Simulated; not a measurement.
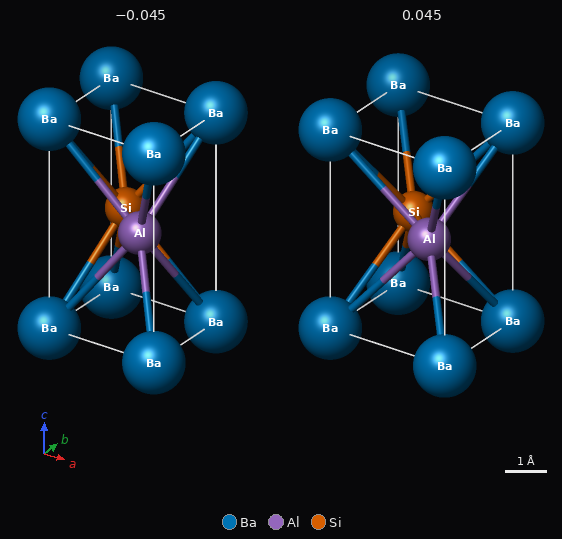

Solid BaAlSi (set up in P-6m2), under biaxial strain in the a–b plane (c relaxed, atoms fixed by symmetry), with energies (extrapolated to zero smearing) counted from the relaxed crystal, which is the row at zero. The picture shows the first and the last member. Style: ball-and-stick. Shown: the cell of the calculation, slightly off an axis.

Computed with an electronic-structure code: DFT PBE, scalar-relativistic, plane waves, PAW. Settings: plane-wave cutoff 420 eV; k-point mesh 12 × 12 × 8; occupations gaussian; smearing width 0.1 eV; no spin polarisation; force threshold 0.008 eV/Å.

```
strain  energy (meV/atom)  a (Å)  c (Å)
−0.045              54.26  4.124  5.299
 −0.03                  ?      ?      ?
−0.015               5.56  4.254  5.211
   0.0               0.00  4.318  5.167
 0.015               5.02  4.383  5.122
  0.03              19.21  4.448  5.076
 0.045              40.85  4.513  5.027
```

> Estimate the missing row from the others, and compare with the calculation.

A parabola through three neighbouring rows (−0.045, −0.015, 0.0) gives, with Lagrange weights, (0.3333)(54.26) + (1.0000)(5.56) + (−0.3333)(0.00) = 23.64 meV/atom. The calculation gives 23.16 meV/atom (a = 4.189 Å, c = 5.255 Å). The estimate is 0.48 meV/atom too high. From the first member to the last: Al–Si 2.381 → 2.605 Å, Al–Ba 3.562 → 3.620 Å, Ba–Si 3.562 → 3.620 Å.

The whole series:

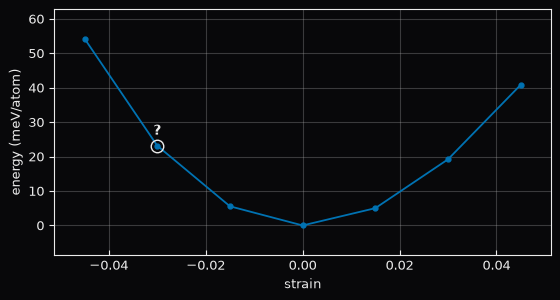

Wall-clock times with 3 atoms in the input, where recorded: PBE single point, 14 s; PBE cell relaxation (6 runs), 36 to 46 s each. They ran on one thread (processor not recorded). Launch command of the longest: `dft run input.yaml --threads 1 --pin off --max-ram 1331MiB --backend cpu --events-out ev --progress --plain --runs-dir out`. Each time covers all that its run computed. The program was a development build.
